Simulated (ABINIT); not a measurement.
**Geometry relaxation, with input and output: GaSb**

System: GaSb (2 atoms in the cell).
Method: Kohn-Sham DFT of a periodic cell, PBE, JTH PAW PBE v2.0, no spin polarisation (ABINIT 10.8.3).

The structure derives from an entry of the Crystallography Open Database. The geometry was changed: uniaxial strain of -2 %.

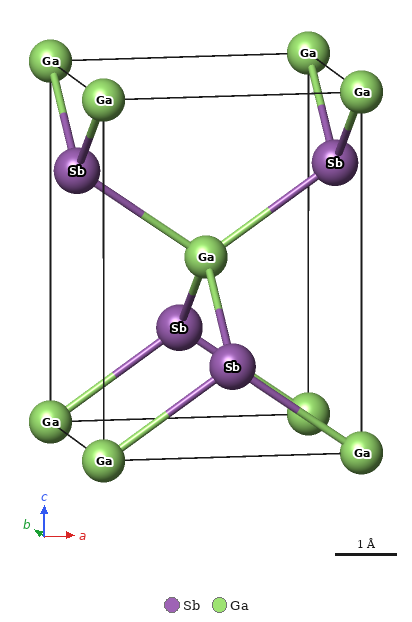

**Figure 1.** The input geometry (ball-and-stick view of the cell 2 times as large as that of the calculation, set on its symmetry axes, seen slightly off an axis). An atom can appear more than once, as a periodic image. Near neighbours in the periodic cell (some may lie outside the picture): Sb has 4 Ga at 2.63 Å; Ga has 4 Sb at 2.63 Å.

### Input
```
# Pseudopotentials
pp_dirpath "./"
pseudos "Sb.GGA_PBE-JTH.xml, Ga.GGA_PBE-JTH.xml"

# Structure
acell 3*1.0
rprim
     0.0000000000     5.7806722152     5.6650587709
     5.7806722152     0.0000000000     5.6650587709
     5.7806722152     5.7806722152     0.0000000000
ntypat 2
znucl 51 31
natom 2
typat 1 2
xred
     0.7500000000     0.7500000000     0.7500000000
     0.0000000000     0.0000000000     0.0000000000
chkprim 0
chksymtnons 0
tolsym 1.0e-6

# Plane-wave basis
ecut 17.0
pawecutdg 34.0
pawxcdev 0

# k points
kptopt 1
ngkpt 5 5 5
nshiftk 1
shiftk 0.0 0.0 0.0

# Exchange and correlation
ixc 11

# Bands and occupations
nband 18
occopt 3
tsmear 0.00183747

# SCF cycle
nstep 100
tolvrs 1.0e-9

# Output
iomode 3
prtwf 0
prtden 0
prteig 0
prtebands 0

# Relaxation
ionmov 2
ntime 60
tolmxf 0.0001
```

Run on 1 thread of Arm Neoverse V1, 24 GiB of memory available, shared host.

Launched with:
```bash
abinit run.abi > log 2>&1
```

### The program's output
```
.Version 10.8.3 of ABINIT
 Symmetries : space group I-4 m 2 (#119); Bravais tI (body-center tetrag.)
================================================================================
 Values of the parameters that define the memory need of the present run
     intxc =       0    ionmov =       2      iscf =      17    lmnmax =      18
     lnmax =       6     mgfft =      32  mpssoang =       3    mqgrid =    3001
     natom =       2  nloc_mem =       2    nspden =       1   nspinor =       1
    nsppol =       1      nsym =       8    n1xccc =       1    ntypat =       2
    occopt =       3   xclevel =       2
       mpw =        1293          nfft =       32768          nkpt =          18
 PAW method is used; the additional fine FFT grid is defined by:
   mgfftf=        45    nfftf =     91125
================================================================================
================================================================================

--------------------------------------------------------------------------------
------------- Echo of variables that govern the present computation ------------
--------------------------------------------------------------------------------
 -outvars: echo values of preprocessed input variables --------
            acell      1.0000000000E+00  1.0000000000E+00  1.0000000000E+00 Bohr
              amu      1.21753000E+02  6.97230000E+01
          chkprim           0
      chksymtnons           0
             ecut      1.70000000E+01 Hartree
           ionmov           2
              ixc          11
         kptrlatt        5    0    0      0    5    0      0    0    5
          kptrlen      4.04688343E+01
            natom           2
            nband          18
            ngfft          32      32      32
          ngfftdg          45      45      45
             nkpt          18
            nstep         100
             nsym           8
            ntime          60
           ntypat           2
           occopt           3
        pawecutdg      3.40000000E+01 Hartree
         pawxcdev           0
           prtden           0
        prtebands           0
           prteig           0
            prtwf           0
            rprim      0.0000000000E+00  5.7806722152E+00  5.6650587709E+00
                       5.7806722152E+00  0.0000000000E+00  5.6650587709E+00
                       5.7806722152E+00  5.7806722152E+00  0.0000000000E+00
          spgroup         119
           tolmxf      1.00000000E-04
           tolsym      1.00000000E-06
           tolvrs      1.00000000E-09
           tsmear      1.83747000E-03 Hartree
            typat      1  2
           useylm           1
           xangst      4.5884999969E+00  4.5884999969E+00  4.4967299969E+00
                       0.0000000000E+00  0.0000000000E+00  0.0000000000E+00
            xcart      8.6710083228E+00  8.6710083228E+00  8.4975881563E+00
                       0.0000000000E+00  0.0000000000E+00  0.0000000000E+00
             xred      7.5000000000E-01  7.5000000000E-01  7.5000000000E-01
                       0.0000000000E+00  0.0000000000E+00  0.0000000000E+00
            znucl       51.00000   31.00000

================================================================================

 chkinp: Checking input parameters for consistency.

================================================================================
== DATASET  1 ==================================================================

--- !DatasetInfo
iteration_state: {dtset: 1, }
dimensions: {natom: 2, nkpt: 18, mband: 18, nsppol: 1, nspinor: 1, nspden: 1, mpw: 1293, }
cutoff_energies: {ecut:  17.0, pawecutdg:  34.0, }
electrons: {nelect:   2.80000000E+01, charge:   0.00000000E+00, occopt:   3.00000000E+00, tsmear:   1.83747000E-03, }
meta: {optdriver: 0, ionmov: 2, optcell: 0, iscf: 17, paral_kgb: 0, }
...

 Exchange-correlation functional for the present dataset will be:
  GGA: Perdew-Burke-Ernzerhof functional - ixc=11
  J.P.Perdew, K.Burke, M.Ernzerhof, PRL 77, 3865 (1996)

 Real(R)+Recip(G) space primitive vectors, cartesian coordinates (Bohr,Bohr^-1):
 R(1)=  0.0000000  5.7806722  5.6650588  G(1)= -0.0864951  0.0864951  0.0882603
 R(2)=  5.7806722  0.0000000  5.6650588  G(2)=  0.0864951 -0.0864951  0.0882603
 R(3)=  5.7806722  5.7806722  0.0000000  G(3)=  0.0864951  0.0864951 -0.0882603
 Unit cell volume ucvol=  3.7860915E+02 bohr^3
 Angles (23,13,12)=  5.96670052E+01  5.96670052E+01  6.06659896E+01 degrees

 Coarse grid specifications (used for wave-functions):

 getcut: wavevector=  0.0000  0.0000  0.0000  ngfft=  32  32  32
         ecut(hartree)=     17.000   => boxcut(ratio)=   2.10895

 Fine grid specifications (used for densities):

 getcut: wavevector=  0.0000  0.0000  0.0000  ngfft=  45  45  45
         ecut(hartree)=     34.000   => boxcut(ratio)=   2.05048

--- Pseudopotential description ------------------------------------------------
- pspini: atom type   1  psp file is ./Sb.GGA_PBE-JTH.xml
 Pseudopotential format is: paw10
 basis_size (lnmax)=  6 (lmn_size= 18), orbitals=   0   0   1   1   2   2
 Spheres core radius: rc_sph= 2.40089151
 Shapefunction is BESSEL type: shapef(r,l)=aa(1,l)*jl(q(1,l)*r)+aa(2,l)*jl(q(2,l)*r)
 Radius for shape functions =  2.00542650
 Compensation charge density is not taken into account in XC energy/potential

- pspini: atom type   2  psp file is ./Ga.GGA_PBE-JTH.xml
 Pseudopotential format is: paw10
 basis_size (lnmax)=  6 (lmn_size= 18), orbitals=   0   0   1   1   2   2
 Spheres core radius: rc_sph= 2.10359248
 Shapefunction is BESSEL type: shapef(r,l)=aa(1,l)*jl(q(1,l)*r)+aa(2,l)*jl(q(2,l)*r)
 Radius for shape functions =  1.80829011
 Compensation charge density is not taken into account in XC energy/potential

   1.37766554E+03                                ecore*ucvol(ha*bohr**3)
--------------------------------------------------------------------------------

================================================================================

=== [ionmov= 2] Broyden-Fletcher-Goldfarb-Shanno method (forces)
================================================================================

--- Iteration: ( 1/60) Internal Cycle: (1/1)
--------------------------------------------------------------------------------

---SELF-CONSISTENT-FIELD CONVERGENCE--------------------------------------------

--- !BeginCycle
iteration_state: {dtset: 1, itime: 1, icycle: 1, }
solver: {iscf: 17, nstep: 100, nline: 4, wfoptalg: 10, }
tolerances: {tolvrs: 1.00E-09, }
...

     iter   Etot(hartree)      deltaE(h)  residm     nres2
 ETOT  1  -160.82858510400    -1.608E+02 2.333E+00 1.498E+00
 ETOT  2  -161.70334746367    -8.748E-01 1.280E-02 8.211E-01
 ETOT  3  -161.70019510461     3.152E-03 7.306E-03 2.260E-01
 ETOT  4  -161.69963308353     5.620E-04 2.650E-03 1.700E-02
 ETOT  5  -161.69964675039    -1.367E-05 1.193E-03 4.330E-03
 ETOT  6  -161.69969407425    -4.732E-05 2.147E-04 1.193E-03
 ETOT  7  -161.69972003117    -2.596E-05 1.006E-04 6.322E-05
 ETOT  8  -161.69972126636    -1.235E-06 1.592E-05 2.004E-06
 ETOT  9  -161.69972136159    -9.523E-08 7.590E-06 2.659E-07
 ETOT 10  -161.69972136483    -3.242E-09 1.159E-06 1.180E-08
 ETOT 11  -161.69972136530    -4.711E-10 5.529E-07 2.181E-09
 ETOT 12  -161.69972136538    -7.773E-11 8.549E-08 2.681E-10

 At SCF step   12       nres2   =  2.68E-10 < tolvrs=  1.00E-09 =>converged.

 Cartesian components of stress tensor (hartree/bohr^3)
  sigma(1 1)= -1.06012886E-04  sigma(3 2)=  0.00000000E+00
  sigma(2 2)= -1.06012886E-04  sigma(3 1)=  0.00000000E+00
  sigma(3 3)= -1.33330011E-04  sigma(2 1)=  0.00000000E+00

--- !ResultsGS
iteration_state: {dtset: 1, itime: 1, icycle: 1, }
comment   : Summary of ground state results
lattice_vectors:
- [  0.0000000,   5.7806722,   5.6650588, ]
- [  5.7806722,   0.0000000,   5.6650588, ]
- [  5.7806722,   5.7806722,   0.0000000, ]
lattice_lengths: [   8.09377,    8.09377,    8.17511, ]
lattice_angles: [ 59.667,  59.667,  60.666, ] # degrees, (23, 13, 12)
lattice_volume:   3.7860915E+02
convergence: {deltae: -7.773E-11, res2:  2.681E-10, residm:  8.549E-08, diffor: null, }
etotal    :  -1.61699721E+02
entropy   :   0.00000000E+00
fermie    :   1.85311233E-01
cartesian_stress_tensor: # hartree/bohr^3
- [ -1.06012886E-04,   0.00000000E+00,   0.00000000E+00, ]
- [  0.00000000E+00,  -1.06012886E-04,   0.00000000E+00, ]
- [  0.00000000E+00,   0.00000000E+00,  -1.33330011E-04, ]
pressure_GPa:   3.3869E+00
xred      :
- [  7.5000E-01,   7.5000E-01,   7.5000E-01, Sb]
- [  0.0000E+00,   0.0000E+00,   0.0000E+00, Ga]
cartesian_forces: # hartree/bohr
- [  8.18791527E-30,  -1.03713593E-29,   3.06350571E-29, ]
- [ -8.18791527E-30,   1.03713593E-29,  -3.06350571E-29, ]
force_length_stats: {min:   3.33633598E-29, max:   3.33633598E-29, mean:   3.33633598E-29, }
...

 Integrated electronic density in atomic spheres:
 ------------------------------------------------
 Atom  Sphere_radius  Integrated_density
    1        2.40089         12.56605086
    2        2.10359         11.05123757

---OUTPUT-----------------------------------------------------------------------

 Cartesian coordinates (xcart) [bohr]
  8.67100832280000E+00  8.67100832280000E+00  8.49758815635000E+00
  0.00000000000000E+00  0.00000000000000E+00  0.00000000000000E+00
 Reduced coordinates (xred)
  7.50000000000000E-01  7.50000000000000E-01  7.50000000000000E-01
  0.00000000000000E+00  0.00000000000000E+00  0.00000000000000E+00
 Cartesian forces (fcart) [Ha/bohr]; max,rms= 3.06351E-29 1.92623E-29 (free atoms)
  8.18791527199975E-30 -1.03713593445330E-29  3.06350571401135E-29
 -8.18791527199975E-30  1.03713593445330E-29 -3.06350571401135E-29
 Gradient of E wrt nuclear positions in reduced coordinates (gred)
 -1.13595970351826E-28 -2.20881053461883E-28  1.26217744835362E-29
  1.13595970351826E-28  2.20881053461883E-28 -1.26217744835362E-29
 Total energy (etotal) [Ha]= -1.61699721365380E+02

 At Broyd/MD step   1, gradients are converged :
  max grad (force/stress) = 3.0635E-29 < tolmxf= 1.0000E-04 ha/bohr (free atoms)

================================================================================

 ----iterations are completed or convergence reached----

 Mean square residual over all n,k,spin=   28.379E-11; max=  85.485E-09
 reduced coordinates (array xred) for    2 atoms
       0.750000000000      0.750000000000      0.750000000000
       0.000000000000      0.000000000000      0.000000000000
 rms dE/dt=  1.8557E-28; max dE/dt=  3.7865E-29; dE/dt below (all hartree)
    1      -0.000000000000     -0.000000000000      0.000000000000
    2       0.000000000000      0.000000000000     -0.000000000000

 cartesian coordinates (angstrom) at end:
    1      4.58849999686311     4.58849999686311     4.49672999692902
    2      0.00000000000000     0.00000000000000     0.00000000000000

 cartesian forces (hartree/bohr) at end:
    1      0.00000000000000    -0.00000000000000     0.00000000000000
    2     -0.00000000000000     0.00000000000000    -0.00000000000000
 frms,max,avg= 1.9262345E-29 3.0635057E-29   0.000E+00  0.000E+00  0.000E+00 h/b

 cartesian forces (eV/Angstrom) at end:
    1      0.00000000000000    -0.00000000000000     0.00000000000000
    2     -0.00000000000000     0.00000000000000    -0.00000000000000
 frms,max,avg= 9.9050959E-28 1.5753180E-27   0.000E+00  0.000E+00  0.000E+00 e/A
 length scales=  1.000000000000  1.000000000000  1.000000000000 bohr
              =  0.529177210544  0.529177210544  0.529177210544 angstroms
 Fermi (or HOMO) energy (hartree) =   0.18531   Average Vxc (hartree)=  -0.31739
 Eigenvalues (hartree) for nkpt=  18  k points:
 kpt#   1, nband= 18, wtk=  0.00800, kpt=  0.0000  0.0000  0.0000 (reduced coord)
  -0.87698   -0.87698   -0.87697   -0.87638   -0.87637   -0.37338   -0.37338   -0.37326
  -0.37152   -0.37142   -0.24646    0.17915    0.17915    0.18339    0.18666    0.28113
   0.28333    0.28333
      occupation numbers for kpt#   1
   2.00000    2.00000    2.00000    2.00000    2.00000    2.00000    2.00000    2.00000
   2.00000    2.00000    2.00000    1.93235    1.93235    1.47938    0.64801    0.00000
   0.00000    0.00000
 prteigrs : prtvol=0 or 1, do not print more k-points.

--- !EnergyTerms
iteration_state     : {dtset: 1, itime: 1, icycle: 1, }
comment             : Components of total free energy in Hartree
kinetic             :  9.08313249056229E+00
hartree             :  5.34367568766611E+01
xc                  : -4.00566193666174E+00
Ewald energy        : -9.22748142722680E+01
psp_core            :  3.63875397348353E+00
local_psp           : -1.47316700265236E+02
PAW spherical_terms :  1.57388593633227E+01
internal            : -1.61699673770136E+02
'-kT*entropy'       : -4.50939723266366E-05
total_energy        : -1.61699718864108E+02
total_energy_eV     : -4.40007350587779E+03
...

--- !EnergyTermsDC
iteration_state     : {dtset: 1, itime: 1, icycle: 1, }
comment             : '"Double-counting" decomposition of free energy'
band_energy         : -1.25172623730275E+01
Ewald energy        : -9.22748142722680E+01
psp_core            :  3.63875397348353E+00
xc_dc               : -5.26802692474528E+01
PAW spherical_terms : -7.86608435214259E+00
internal            : -1.61699676271407E+02
'-kT*entropy'       : -4.50939723266366E-05
total_energy_dc     : -1.61699721365380E+02
total_energy_dc_eV  : -4.40007357394085E+03
...

--- !EnergyTermsWithPAWCore
iteration_state     : {dtset: 1, itime: 1, icycle: 1, }
comment             : 'Components of total free energy, including PAW core contributions'
Total energy        : -8.42565284415638E+03
Total energy DC     : -8.42565284665765E+03
Total energy (eV)   : -2.29273693916888E+05
Total energy DC (eV): -2.29273693984951E+05
...

 Cartesian components of stress tensor (hartree/bohr^3)
  sigma(1 1)= -1.06012886E-04  sigma(3 2)=  0.00000000E+00
  sigma(2 2)= -1.06012886E-04  sigma(3 1)=  0.00000000E+00
  sigma(3 3)= -1.33330011E-04  sigma(2 1)=  0.00000000E+00

-Cartesian components of stress tensor (GPa)         [Pressure=  3.3869E+00 GPa]
- sigma(1 1)= -3.11900679E+00  sigma(3 2)=  0.00000000E+00
- sigma(2 2)= -3.11900679E+00  sigma(3 1)=  0.00000000E+00
- sigma(3 3)= -3.92270436E+00  sigma(2 1)=  0.00000000E+00

== END DATASET(S) ==============================================================
================================================================================

 -outvars: echo values of variables after computation  --------
            acell      1.0000000000E+00  1.0000000000E+00  1.0000000000E+00 Bohr
           etotal     -1.6169972137E+02
            fcart      8.1879152720E-30 -1.0371359345E-29  3.0635057140E-29
                      -8.1879152720E-30  1.0371359345E-29 -3.0635057140E-29
            rprim      0.0000000000E+00  5.7806722152E+00  5.6650587709E+00
                       5.7806722152E+00  0.0000000000E+00  5.6650587709E+00
                       5.7806722152E+00  5.7806722152E+00  0.0000000000E+00
           strten     -1.0601288619E-04 -1.0601288619E-04 -1.3333001111E-04
                       0.0000000000E+00  0.0000000000E+00  0.0000000000E+00
           xangst      4.5884999969E+00  4.5884999969E+00  4.4967299969E+00
                       0.0000000000E+00  0.0000000000E+00  0.0000000000E+00
             xred      7.5000000000E-01  7.5000000000E-01  7.5000000000E-01
                       0.0000000000E+00  0.0000000000E+00  0.0000000000E+00
 Calculation completed.
```

### Summary

```tsv
quantity	value
outcome	converged
space group (tolerance 0.01 Å)	I-4m2 (119)
electrons treated	28
free energy	−4400.0736 eV
Fermi energy	5.043 eV
gap on the k-point mesh	0.09 eV
pressure	3.39 GPa
final volume	56.10 Å³
largest force (length of the vector)	under 0.001 eV/Å
wall time	18 s
peak memory	0.11 GiB
```
